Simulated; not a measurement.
```
CELL_PARAMETERS angstrom
7.66609 0.00000 0.00000
0.00000 3.44779 0.00000
0.00000 0.00000 5.42584
ATOMIC_POSITIONS crystal
Zr 0.16957 0.75000 0.85605
Zr 0.66957 0.75000 0.64395
Zr 0.33043 0.25000 0.35605
Zr 0.83043 0.25000 0.14395
O 0.89002 0.75000 0.89155
O 0.64336 0.25000 0.86905
O 0.14336 0.25000 0.63095
O 0.39002 0.75000 0.60845
O 0.60998 0.25000 0.39155
O 0.85664 0.75000 0.36905
O 0.35664 0.75000 0.13095
O 0.10998 0.25000 0.10845
```

Space group Pnma; a structure from a database of computed crystals, not necessarily the ambient phase; not relaxed (largest force 0.3 eV/Å); the program warned that the cutoff is below the recommended one.

These are results of Kohn-Sham DFT of a periodic cell, PBE, built-in PAW, not measurements.

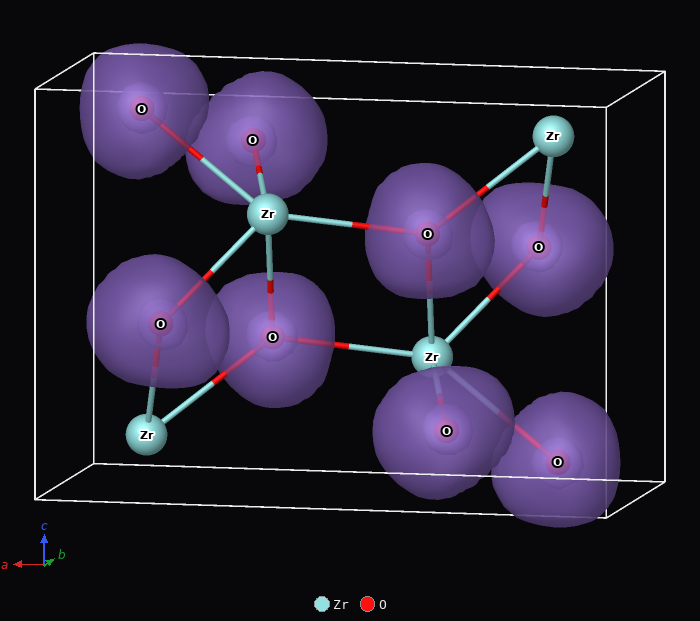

ZrO2. Isosurface of the electron localisation function at 0.65 (purple), seen at an oblique angle. Only the valence region is drawn (cores and ρ < 0.01 e/Å³ removed). Sticks mark near contacts.

In a PAW calculation such maps are meaningful between the atoms, not at the nuclei.

### Identify the bonds, lone pairs and shells in this picture.

At this value the surface marks out eight regions wrapped around O (the valence shell of each), counted in one cell of 12 atoms. Any copies at cell faces, edges or corners count once.

Values along the shortest contacts:
Zr–O (2.07 Å): the ELF peaks at about 0.85 in the valence shell of O, 0.6 Å from its nucleus, and drops to about 0.25 between the two atoms; no shared electron pair shows on this line. Zr–O (2.12 Å): the ELF peaks at about 0.85 in the valence shell of O, 0.6 Å from its nucleus, and drops to about 0.20 between the two atoms: no shared electron pair shows on this line.

Time and hardware: the PBE single point behind this (12 atoms in its input) took 5.1 s of wall time on 4 threads of Arm Neoverse V1, with a peak memory of 0.49 GiB. Launch command: `dft run input.yaml --threads 4 --pin off --max-ram 11264MiB --backend cpu --events-out ev --progress --plain --runs-dir out`. The host was shared with other jobs. The program was a development build.
